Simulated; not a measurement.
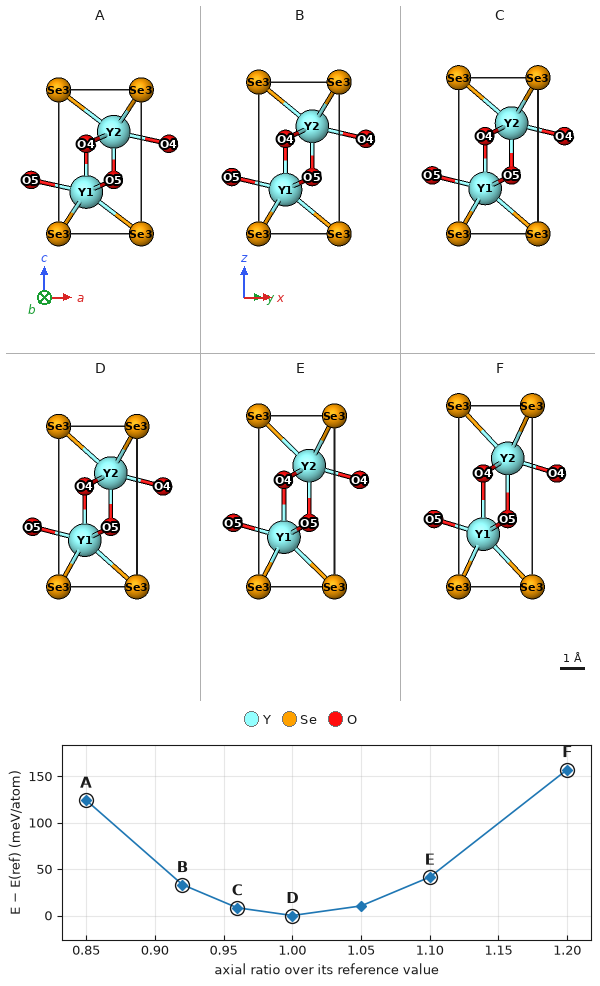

Energy scan for a crystal of Y2SeO2 (P-3m1), in which the ratio of the cell's length along z to its lengths across, counted as 1 for the reference, is changed at fixed volume (a c/a path), with the atoms kept at their fractional coordinates. x, y and z are the Cartesian axes of the input. The lettered frames are marked on the plot. Style: ball-and-stick. Shown: the cell of the calculation, along the b axis.

The calculation used DFT PBE, scalar-relativistic, plane waves, PAW. Settings: plane-wave cutoff 420 eV; k-point mesh 9 × 9 × 6; occupations gaussian; smearing width 0.05 eV; no spin polarisation. Energies (free energies at the smearing named) are counted from the cell as listed in its source, which wasn't relaxed.

Question: Describe the profile.

Answer: The lowest computed point lies at the relative ratio 1.00 (0.0 meV/atom). The end points stand at 124.3 meV/atom (0.85) and 157.3 meV/atom (1.20). The unrelaxed reference is under a pressure of 1.5 GPa. The distortion keeps the space group P-3m1. At the relative ratio 1.20 the cell of the drawing goes a 3.831 → 3.605 Å, b 3.831 → 3.605 Å, c 6.799 → 7.678 Å.

Time and hardware: 7 of the runs behind this (PBE single point; inputs of 5 atoms) took 15 to 21 s of wall time each (median 16 s), on one thread of Arm Neoverse N1. Launch command: `dft run input.yaml --threads 1 --pin off --max-ram 1228MiB --backend cpu --events-out ev --progress --plain --runs-dir out`. The hosts were shared, and the program was a development build.
